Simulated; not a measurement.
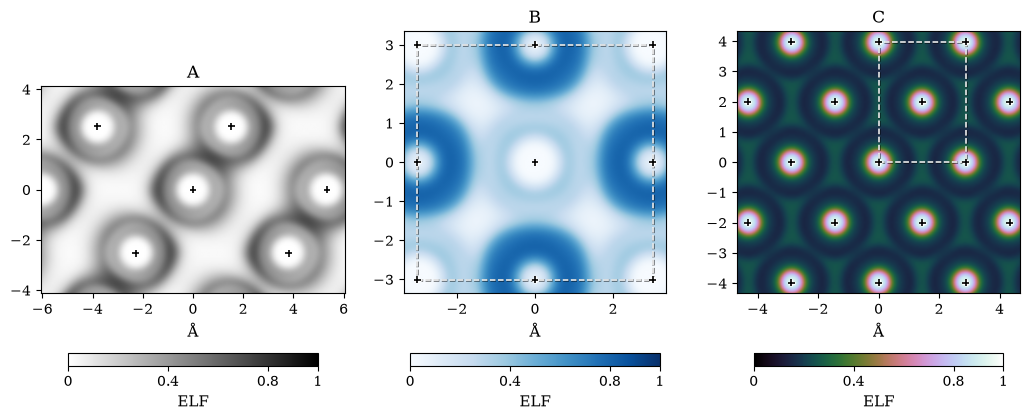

The ELF of 3 systems, each on a plane through atoms (crosses mark nuclei in the plane).

Computed with an electronic-structure code, Kohn-Sham DFT of a periodic cell, HSE06, built-in PAW.

System 1: SnSe, the (010) plane of the conventional cell. Space group Fm-3m.

```xyz
8
Lattice="6.0200 0.0000 0.0000 0.0000 6.0200 0.0000 0.0000 0.0000 6.0200" Properties=species:S:1:pos:R:3 pbc="T T T"
Sn    0.0000    0.0000    0.0000
Sn    3.0100    3.0100    0.0000
Sn    3.0100    0.0000    3.0100
Sn    0.0000    3.0100    3.0100
Se    3.0100    0.0000    0.0000
Se    0.0000    3.0100    0.0000
Se    0.0000    0.0000    3.0100
Se    3.0100    3.0100    3.0100
```

System 2: Cu, the (101̄) plane of the conventional cell. Space group I4/mmm; a cell that goes back to a database of computed crystals (as listed there, or changed since), not necessarily the ambient phase; computed pressure about 7 GPa in this cell.

```
Cu
1.0
     2.88559    0.00000    0.00000
     0.00000    2.88559    0.00000
     0.00000    0.00000    2.75216
Cu
2
Direct
  0.00000 0.00000 0.00000
  0.50000 0.50000 0.50000
```

System 3: Sb, the (110) plane of the conventional cell. Space group R-3m; not relaxed (largest force 0.5 eV/Å).

```cif
data_structure
_symmetry_space_group_name_H-M 'P 1'
_symmetry_Int_Tables_number 1
_cell_length_a 4.3651
_cell_length_b 4.3651
_cell_length_c 11.4224
_cell_angle_alpha 90.000
_cell_angle_beta 90.000
_cell_angle_gamma 120.000
_cell_volume 188.48
loop_
_atom_site_label
_atom_site_type_symbol
_atom_site_fract_x
_atom_site_fract_y
_atom_site_fract_z
_atom_site_occupancy
Sb1 Sb 0.66667 0.33333 0.09984 1
Sb2 Sb 0.33333 0.66667 0.43318 1
Sb3 Sb 0.00000 0.00000 0.76651 1
Sb4 Sb 0.00000 0.00000 0.23349 1
Sb5 Sb 0.66667 0.33333 0.56682 1
Sb6 Sb 0.33333 0.66667 0.90016 1
```

Question: Match each panel to its system.

Answer: Panel A is system 3, Sb: the plane holds Sb. Sb–Sb (2.95 Å): the ELF peaks at about 0.70 between the atoms. Panel B is system 1, SnSe: the plane holds Sn and Se. Sn–Se (3.01 Å): the ELF is about 0.40 at the midpoint and 0.30 at its lowest between the atoms. Panel C is system 2, Cu: the plane holds Cu. Cu–Cu (2.46 Å): the ELF is about 0.20 at the midpoint (no localised pair shows between them).

Wall times: HSE06 single point (2 runs), 9.5 to 18 s each; HSE06 band structure (2 atoms), 79 s. They ran on one NVIDIA H100 GPU, with 2 threads of AMD EPYC 7R13 (Zen 3). Each time covers all that its run computed. The hosts were shared, and the program was a development build.
